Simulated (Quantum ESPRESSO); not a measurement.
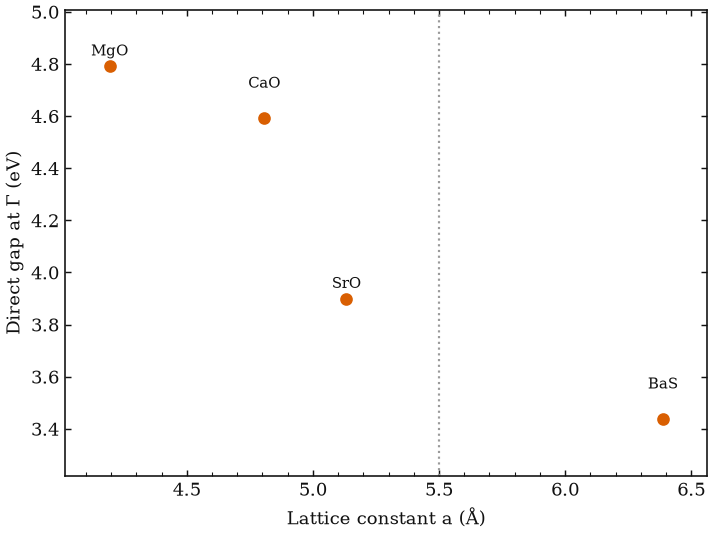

Direct gap at Γ, for five rocksalt crystals against the lattice constant, each in its database cell. All by Quantum ESPRESSO with PBEsol, without spin-orbit coupling, no moments; potentials: PseudoDojo 0.4.1 SR PBEsol standard.

| compound | a (Å) | k mesh | Γ (eV) | smallest gap found (eV) |
| --- | --- | --- | --- | --- |
| MgO | 4.194 | 11×11×11 | 4.79 | 4.79 |
| CaO | 4.807 | 10×10×10 | 4.59 | 3.56 |
| SrO | 5.133 | 9×9×9 | 3.90 | 3.21 |
| BaS | 6.388 | 7×7×7 | 3.44 | 2.02 |

Q: BaO (a = 5.500 Å, dotted line) is left out. Estimate its value at Γ.

A: A straight line through the other values at Γ gives 3.94 eV. The run gives 3.93 eV at Γ, so the line is within 0.01 eV, though it misses the compounds that it was fitted to by up to 0.28 eV.

Q: Does the value at Γ follow the lattice constant?

A: Closely: it falls by about 0.6 eV per Å (correlation −0.95). More than one element changes from compound to compound, so size isn't the only cause. The lowest value is 3.44 eV (BaS) and the highest 4.79 eV (MgO).

LDA, GGA and most meta-GGA functionals understate gaps. MgO and CaO: the cell is a database's computed one. BaO and BaS: this release of the barium file is off. BaO and BaS: spin-orbit coupling is left out, which matters for Ba. The cells aren't all at rest for this functional, so they lie at different pressures. In CaO, SrO, BaO and BaS the smallest gap is indirect or lies off these points.

Timing: 5 timed runs behind this (PBEsol band structure; inputs of 2 atoms) took 31 to 64 s of wall time each (median 55 s), on one thread of Arm Neoverse V1 or Intel Xeon Platinum 8259CL (Skylake/Cascade Lake). The hosts were shared with other jobs, which can slow a run. The version of Quantum ESPRESSO was 7.5.
